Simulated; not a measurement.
# Calculations on ZrSi$_{2}$

Part 1: Relaxation

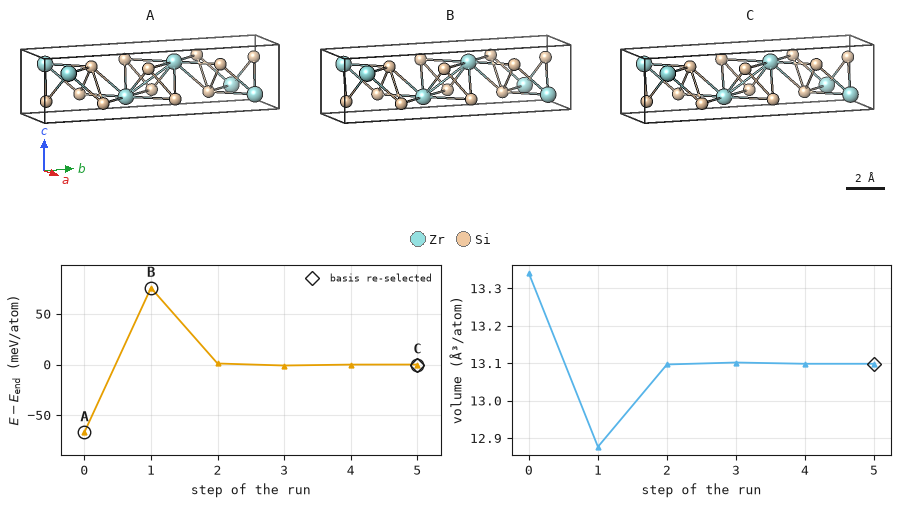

Frames of a relaxation of crystalline ZrSi$_{2}$ (set up in Cmcm), marked on the history of the run. Style: ball-and-stick. Shown: the conventional cell (2 times the calculation's cell), slightly off an axis. Lengths and directions refer to the drawn axes.

Case: relaxed at 50 GPa.

Method: DFT PBE, scalar-relativistic, plane waves, PAW. (plane-wave cutoff 420 eV; k-point mesh 10 × 10 × 10; occupations gaussian; smearing width 0.1 eV; target pressure 50 GPa; no spin polarisation; cell and atoms relaxed; force threshold 0.008 eV/Å; at most 50 steps)

Q: What happens along the run?

A: The largest moves relative to the cell, 0.046 Å, are those of Si atoms. Largest moves by element: Si 0.046 Å, Zr 0.022 Å. The drawn cell changes as follows: a 3.465 → 3.476 Å (+0.3 %), b 13.367 → 13.054 Å (−2.3 %), c 3.456 → 3.464 Å (+0.2 %); the volume changes by −1.8 %. Some distances before and after: Zr–Zr 3.247 → 3.157 Å, Si–Si 2.308 → 2.347 Å, Si–Zr 2.753 → 2.735 Å, Si–Zr 2.620 → 2.605 Å. The space group stays Cmcm (No. 63). The energy rises by 67.0 meV per atom in 4 accepted moves (5 points after the start). With the target pressure of 50 GPa, the enthalpy E + pV changes by −8.3 meV per atom. Largest force component: 0.31 eV/Å at the start, 0.0045 eV/Å at the end. The pressure goes from 46.12 to 49.99 GPa. At 1 point the geometry stayed and the basis and grid were re-selected for the new cell (energy shift of 0.1 meV per atom at most each time). Energy changes below include the shifts from bases selected anew. From step 0 to 1: Zr atoms move most (0.04 Å), volume −3.5 %, energy +143 meV per atom. From step 1 to 5: Zr and Si atoms move most (0.02 Å), volume +1.7 %, energy −75.7 meV per atom.

Part 2: Relaxation

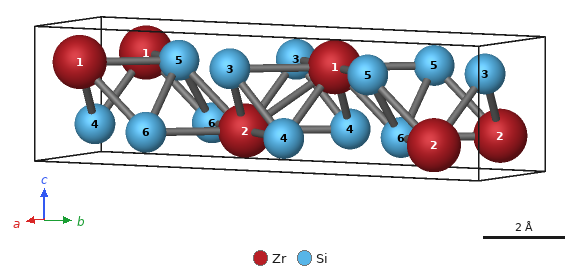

This is the input geometry for a relaxation of solid ZrSi$_{2}$ (set up in Cmcm). Style: ball-and-stick. Shown: the conventional cell (2 times the calculation's cell), from a free direction. Lengths and directions refer to the drawn axes.

Case: relaxed at 90 GPa.

The calculation used an electronic-structure code, DFT PBE, scalar-relativistic, plane waves, PAW.

Input
```yaml
crystal:
  lattice:
    - [1.6924961453, -6.3553384523, 0.0]
    - [1.6924961453, 6.3553384523, 0.0]
    - [0.0, 0.0, 3.3723977605]
  atoms:
    - { symbol: Zr, position: [0.8988976242, 0.1011023758, 0.75] }
    - { symbol: Zr, position: [0.1011023758, 0.8988976242, 0.25] }
    - { symbol: Si, position: [0.560694063, 0.439305937, 0.75] }
    - { symbol: Si, position: [0.439305937, 0.560694063, 0.25] }
    - { symbol: Si, position: [0.2501765753, 0.7498234247, 0.75] }
    - { symbol: Si, position: [0.7498234247, 0.2501765753, 0.25] }
basis:
  ecutwfc: 420
kpoints:
  mp_grid: { grid: [12, 12, 10] }
hamiltonian:
  xc: pbe
scf:
  occupations: { method: gaussian, width: 0.1 }
output:
  forces: true
  stress: true
  eigenvalues: true
relax:
  adjacent_minimum: "off"
  f_tol: 0.008
  max_steps: 50
  cell: { stress_tol: 0.08, p_target: 90.0 }
```

Launched with:
```bash
dft run input.yaml --threads 1 --pin off --max-ram 2560MiB --backend cpu --events-out ev --progress --plain --runs-dir out
```

**Where does the relaxation end?**

Over 6 accepted moves (7 points after the start) the energy rises by 1.175 eV per cell of the calculation. With the target pressure of 90 GPa, the enthalpy E + pV changes by −0.132 eV per cell of the calculation. The largest force component goes from 0.42 to 0.00064 eV/Å. The pressure goes from 78.80 to 89.99 GPa. At 1 point the geometry stayed and the basis and grid were re-selected for the new cell (energy shift of 0.7 meV per cell of the calculation at most each time). The largest moves relative to the cell, 0.058 Å, are those of Si3 and Si4. Si3 goes along −b. By element the largest moves are Si 0.058 Å, Zr 0.024 Å. Cell: a 3.385 → 3.387 Å (+0.1 %), b 12.711 → 12.331 Å (−3.0 %), c 3.372 → 3.363 Å (−0.3 %). Volume −3.2 %. Among the contacts that change: Zr1–Zr2 3.074 → 2.967 Å, Si3–Si4 2.286 → 2.330 Å, Zr1–Si5 2.537 → 2.514 Å, Zr1–Si4 2.444 → 2.422 Å. The space group stays Cmcm (No. 63).

Step by step:

| step | E − E(0), meV/atom | largest force component, eV/Å | pressure, GPa | volume, Å³/atom | note |
| --- | --- | --- | --- | --- | --- |
| 0 | 0.00 | 0.4192 | 78.80 | 12.092 |  |
| 1 | 359.52 | 0.7372 | 100.83 | 11.436 |  |
| 2 | 191.65 | 0.3024 | 90.50 | 11.714 |  |
| 3 | 192.89 | 0.1968 | 90.30 | 11.710 |  |
| 4 | 196.48 | 0.0187 | 90.07 | 11.703 |  |
| 5 | 196.16 | 0.0126 | 90.03 | 11.703 |  |
| 6 | 195.69 | 0.0006 | 90.00 | 11.704 |  |
| 7 | 195.80 | 0.0006 | 89.99 | 11.704 | same geometry, new basis |

After the run, drawn alike:

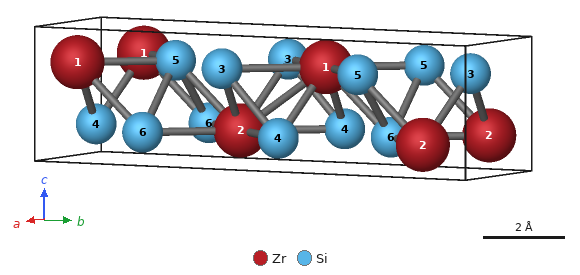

Part 3: Series

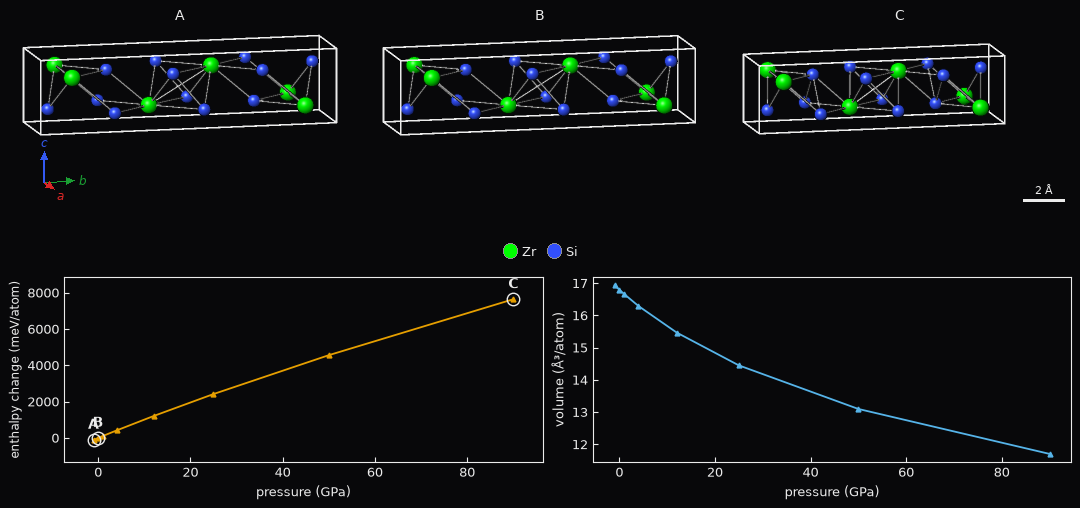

Members of a series of calculations on a crystal of ZrSi₂ (set up in Cmcm), marked on the first curve. The picture is a ball-and-stick view of the conventional cell (2 times the calculation's cell), seen slightly off an axis. Lengths and directions refer to the drawn axes.

Theory: DFT PBE, scalar-relativistic, plane waves, PAW. Set-up: plane-wave cutoff 420 eV; occupations gaussian; smearing width 0.1 eV; no spin polarisation. The k-mesh is chosen for each cell (10×10×10, 12×12×10).

How does the crystal respond to pressure?

The structure is relaxed at several pressures. A (pressure −1.0 GPa): enthalpy change −105 meV/atom, volume 16.94 Å³ per atom. B (pressure 0.0 GPa): enthalpy change 0.0 meV/atom, volume 16.80 Å³ per atom. C (pressure 90.0 GPa): enthalpy change 7641 meV/atom, volume 11.70 Å³ per atom. The rest compares A with C. The volume changes by −30.9 %, with a 3.713 → 3.387 Å (−8.8 %), b 14.851 → 12.331 Å (−17.0 %), c 3.687 → 3.363 Å (−8.8 %). Near-neighbour distances before and after: Zr–Zr 3.635 → 2.967 Å, Si–Zr 2.996 → 2.643 Å, Zr–Zr 3.713 → 3.387 Å.

Run times: 8 of the runs behind this (inputs of 6 atoms) needed 2.5 to 4 min of wall time each (median 2.9 min), on one thread of Arm Neoverse V1. Of these: PBE cell relaxation, 3.2 min. The hosts were shared, and the program was a development build.
